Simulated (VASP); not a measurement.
```
CELL_PARAMETERS angstrom
3.68019 0.00000 0.00000
-1.84009 3.18714 0.00000
0.00000 0.00000 6.02367
ATOMIC_POSITIONS crystal
As 0.34565 0.66954 0.24646
As 0.68048 0.34792 0.75320
Ti 0.99126 0.99308 0.99752
Ti 0.00378 0.00674 0.48264
```

Space group P1; a structure from a database of computed crystals, not necessarily the ambient phase; changed on purpose from its base cell (atoms moved at random by about 0.05 A); not relaxed (largest force 1.0 eV/Å).

Level of theory: Kohn-Sham DFT of a periodic cell, PBE, VASP PAW PBE potentials, recommended in VASP.

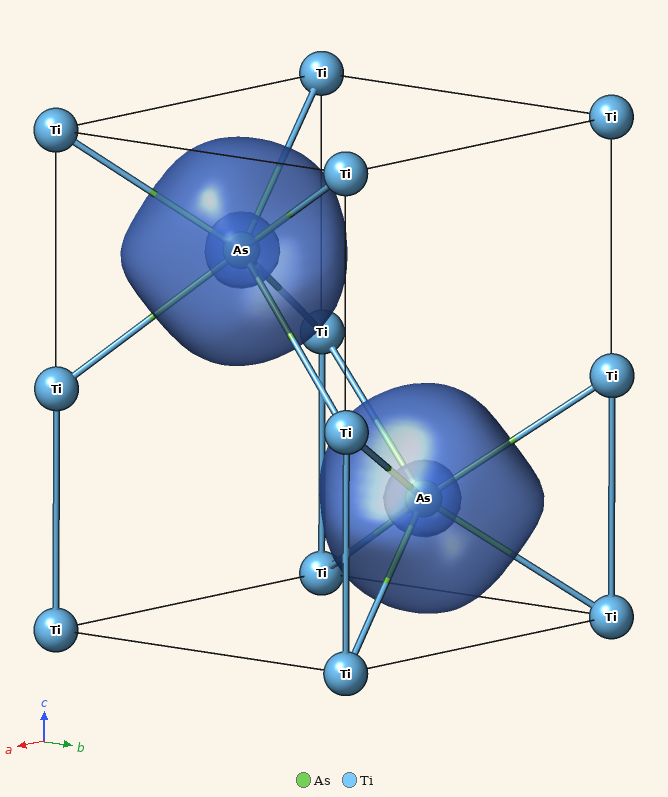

TiAs. Isosurface of the ELF at 0.65 (blue), seen at an oblique angle. Core shells and regions of very low density are left out. Sticks mark near contacts.

In a PAW calculation such maps are meaningful between the atoms, not at the nuclei.

What do the ELF domains correspond to?

The ELF exceeds this value in two regions wrapped around As (the valence shell of each), counted in one cell of 4 atoms. Regions shared between cells count once. Along the contacts the grid gives the following. Ti–As (2.53 Å): the ELF is about 0.50 at the midpoint. Ti–Ti (2.92 Å): the ELF is about 0.30 at the midpoint.

The PBE single point behind this (4 atoms in its input) took 4.1 min (wall time) on one MPI rank of Intel Xeon Platinum 8488C (Sapphire Rapids). Launch command: `mpirun -np 1 vasp_std > vasp.out`. The host was shared, so the time is rough.
